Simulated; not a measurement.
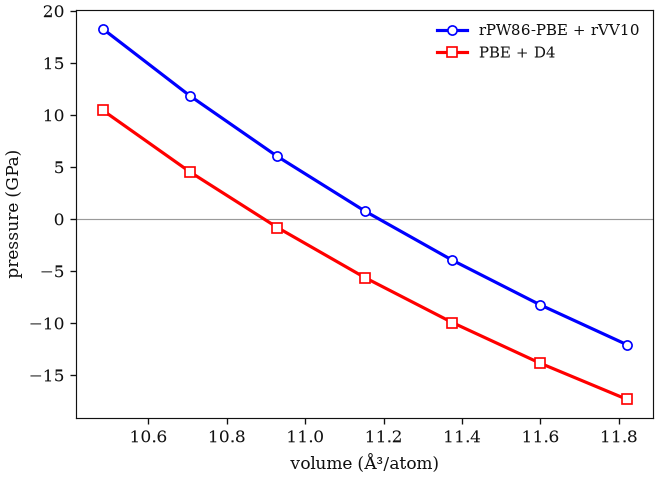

Figure. Pressure against volume, with one curve for each functional, for HfO₂ (space group Fm-3m).

Settings that differ: rPW86-PBE + rVV10: density cutoff 2100 eV; PBE + D4: density cutoff 1680 eV.

The fitted equilibrium volumes, smallest first, are PBE + D4 10.894, rPW86-PBE + rVV10 11.188 Å³/atom. The fitted bulk moduli, smallest first, are rPW86-PBE + rVV10 246.2, PBE + D4 250.3 GPa. For rPW86-PBE + rVV10, the pressure falls from 18.29 GPa at volume 10.48 Å³/atom to −12.09 GPa at 11.82 Å³/atom, and changes sign near 11.19 Å³/atom. For PBE + D4, the pressure falls from 10.46 GPa at volume 10.48 Å³/atom to −17.34 GPa at 11.82 Å³/atom, and changes sign near 10.89 Å³/atom.

Method: plane-wave DFT, no spin polarisation; energies at scaled volumes of the given cell, shape and fractions fixed, counted from the fit's minimum, third-order Birch-Murnaghan fit. All runs: no spin polarisation.

- k mesh: 9×9×9
- occupations: Fermi–Dirac
- smearing width: 0.05 eV
- potentials: built-in PAW
- wave cutoff: 420 eV

Note: the functional was run on potentials made for another functional (rPW86-PBE + rVV10).

Cost: 16 timed runs behind this (inputs of 3 atoms) needed 1 to 11 s of wall time each (median 1.5 s), on 2 threads of Arm Neoverse V1. Among them: PBE+D4 single point (7 runs), 1 to 1.8 s each; PBE+D4 equation of state, 9.5 s. The times give a sense of scale, and aren't a controlled comparison. The hosts were shared, and the program was a development build.
